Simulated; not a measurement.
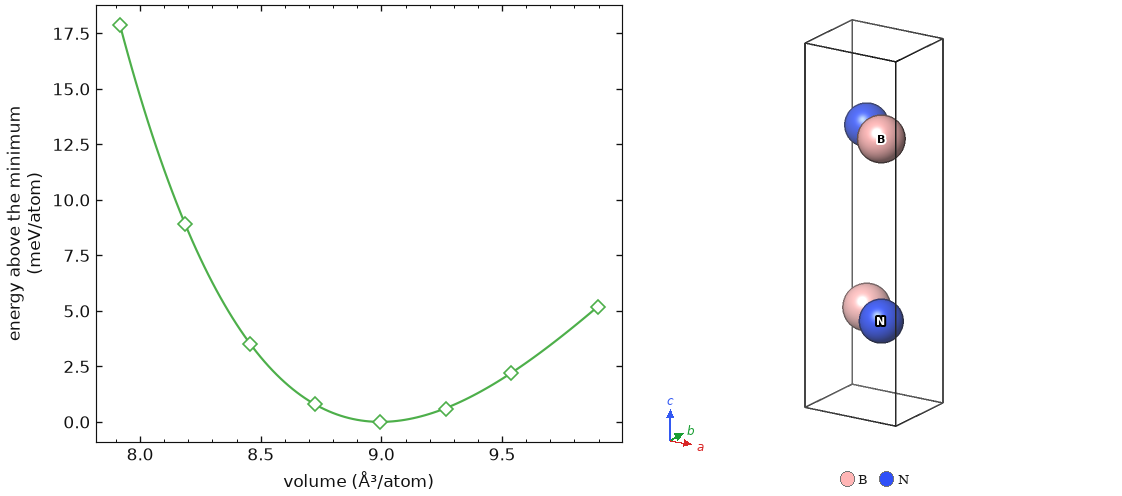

The picture above shows the energy above the minimum against volume for BN, space group P6_3/mmc (No. 194). The conventional cell is drawn beside the plot.

The given structure:
```yaml
crystal:
  lattice:
    - [2.50643, 0.00000, 0.00000]
    - [-1.25321, 2.17063, 0.00000]
    - [0.00000, 0.00000, 6.61412]
  atoms:
    - { symbol: B, position: [0.33333, 0.66667, 0.25000] }
    - { symbol: B, position: [0.66667, 0.33333, 0.75000] }
    - { symbol: N, position: [0.33333, 0.66667, 0.75000] }
    - { symbol: N, position: [0.66667, 0.33333, 0.25000] }
```

Method: third-order Birch-Murnaghan fit to density functional energies at scaled volumes of the given relaxed cell, shape and atoms relaxed at each volume (as far as symmetry leaves them free); energies count from the fitted minimum; plane waves with PAW datasets, Γ-centred k mesh. Level: PBE with D3(BJ), no spin polarisation.

| setting | value |
| --- | --- |
| wave cutoff | 420 eV |
| k mesh | 12×12×4 |
| occupations | Gaussian |
| smearing width | 0.02 eV |

From this curve and the settings, what does the calculation give for the pressure and gap on the k mesh at the same points?

The pressure falls from 6.58 GPa at volume 7.917 Å³/atom to −1.50 GPa at 9.896 Å³/atom, and changes sign near 9.00 Å³/atom. The gap on the k mesh stays open and runs from 4.106 eV at volume 7.917 Å³/atom to 4.401 eV at 9.896 Å³/atom.

| volume (Å³/atom) | pressure (GPa) | gap on the k mesh (eV) |
| --- | --- | --- |
| 7.917 | 6.58 | 4.106 |
| 8.186 | 4.18 | 4.115 |
| 8.456 | 2.34 | 4.152 |
| 8.726 | 0.98 | 4.208 |
| 8.996 | 0.00 | 4.274 |
| 9.266 | −0.69 | 4.310 |
| 9.536 | −1.15 | 4.349 |
| 9.896 | −1.50 | 4.401 |

Keep in mind: pressure derivative unusual.

Wall time of the runs with 4 atoms in the input, where recorded: PBE+D3(BJ) cell relaxation, 16 s; PBE+D3(BJ) fixed-volume relaxation (7 runs), 15 to 17 s each. They ran on one thread of Arm Neoverse N1. Launch command: `dft run input.yaml --threads 1 --pin off --max-ram 2560MiB --backend cpu --events-out ev --progress --plain --runs-dir out`. The times give a sense of scale, and aren't a controlled comparison. The hosts were shared, and the program was a development build.
